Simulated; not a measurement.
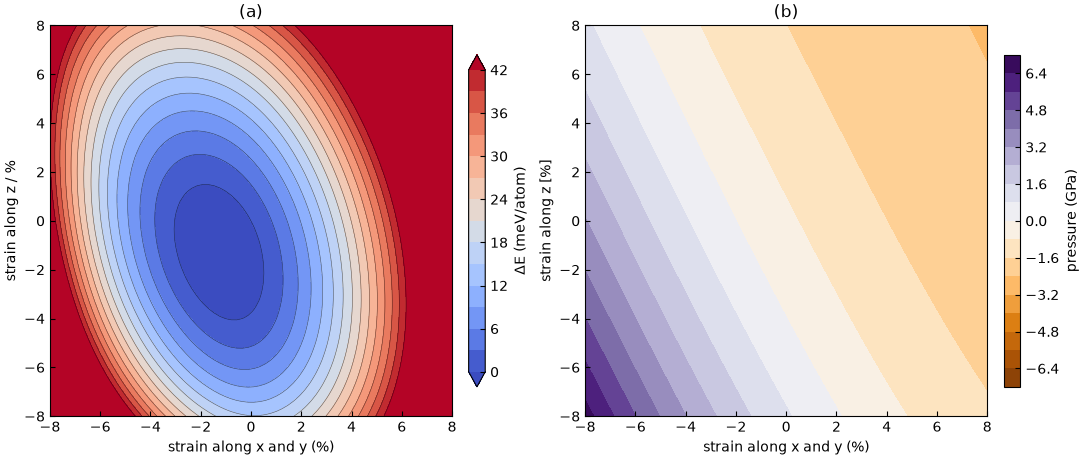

CsCl (Pm-3m, No. 221; 2 atoms in the cell). 
- The cell is strained homogeneously, by one strain along x and y and another along z, with fractional coordinates fixed (x, y and z along the cube axes).
- Coordinates scanned: (1) strain along x and y; (2) strain along z.
- The scan uses a 5 × 5 grid.
- Energies: meV/atom, counted from the lowest grid point.
- The reference cell is the one listed in the database, not relaxed at this level.
- Level of theory: DFT PBEsol, scalar-relativistic, plane waves, PAW. Settings: cutoff 420 eV, k-mesh 6×6×6, gaussian smearing 0.05 eV, no spin polarisation.

Panel (a) is the energy; panel (b) is the computed pressure, in GPa.

The picture shows filled contours, one colour for all values above the top of the scale. Between grid points the surface is interpolated.

> How does the pressure vary over the map, and what is it at the lowest grid point?

It runs from −2.4 GPa at strain along x and y = 8 %, strain along z = 8 % to 6.8 GPa at strain along x and y = −8 %, strain along z = −8 %. At the lowest grid point, strain along x and y = 0 %, strain along z = 0 %, it is −0.7 GPa.

| strain along z ↓, strain along x and y → | −8 | −4 | 0 | 4 | 8 |
| --- | --- | --- | --- | --- | --- |
| 8 | 0.9 | −0.6 | −1.6 | −2.2 | −2.4 |
| 4 | 2.0 | 0.0 | −1.2 | −1.9 | −2.3 |
| 0 | 3.2 | 0.9 | −0.7 | −1.6 | −2.1 |
| −4 | 4.8 | 1.9 | 0.0 | −1.2 | −1.9 |
| −8 | 6.8 | 3.2 | 0.9 | −0.6 | −1.5 |
